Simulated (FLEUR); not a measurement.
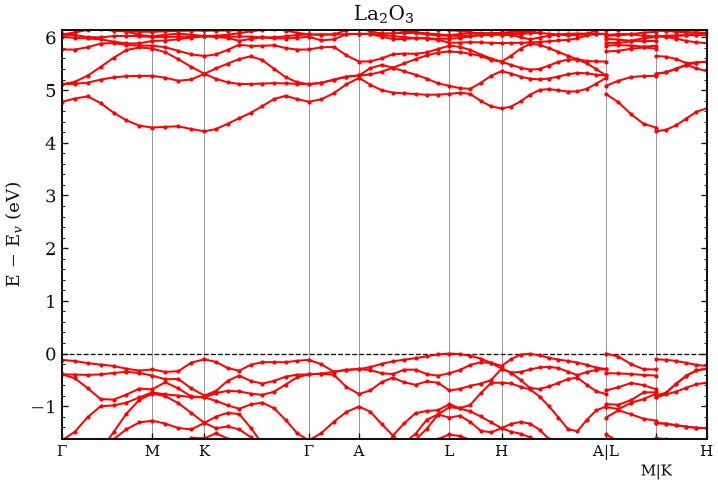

Band structure. Energies are counted from the top of the valence band.

Question: What lattice type does the k path imply?

Answer: A hexagonal (primitive) lattice: the path Γ–M–K–Γ–A–L–H–A|L–M|K–H runs through the special points of its Brillouin zone.

System: La$_{2}$O$_{3}$, space group P-3m1 (No. 164), 5 atoms in the cell.

Space group P-3m1 (No. 164). a = 3.931 Å, b = 3.931 Å, c = 6.112 Å, α = 90.00°, β = 90.00°, γ = 120.00°
```tsv
atom	site	symmetry	x	y	z
La	2d	3m.	0.3333	0.6667	0.2462
O	1a	-3m.	0.0000	0.0000	0.0000
O	2d	3m.	0.3333	0.6667	0.6459
```

Method: r2SCAN, all-electron, no spin polarisation, no spin-orbit coupling, 8×8×5 k mesh (FLEUR).

Question: Metal, semiconductor or insulator, and what is the gap?

Answer: An insulator. The gap along this path is 4.22 eV and indirect, from the valence-band top at L to the conduction-band bottom at K; the smallest direct gap is 4.33 eV, at K. At M the lowest conduction band lies only 0.07 eV higher.

Question: How many bands meet at the valence-band top?

Answer: The top valence level at L is a single band, not degenerate (spin aside).

The meta-GGA is that of a development version, with a GGA for the radial functions and cores and without core tails. Spin-orbit coupling is left out, which matters for La. Semilocal functionals put the empty 4f levels of La too low. LDA, GGA and most meta-GGA functionals understate gaps. The cell is a database's computed one.

Time and hardware: a run of the r2SCAN band structure behind this (5 atoms in its input) took 2.5 min of wall time on 4 MPI ranks of Arm Neoverse N1. The command was `inpgen -f crystal.txt -profile fastHighL; mpirun -n 4 fleur_MPI -pe_per_kpt 1; mpirun -n 4 fleur_MPI -pe_per_kpt 1 (bands)`. The host was shared with other jobs.
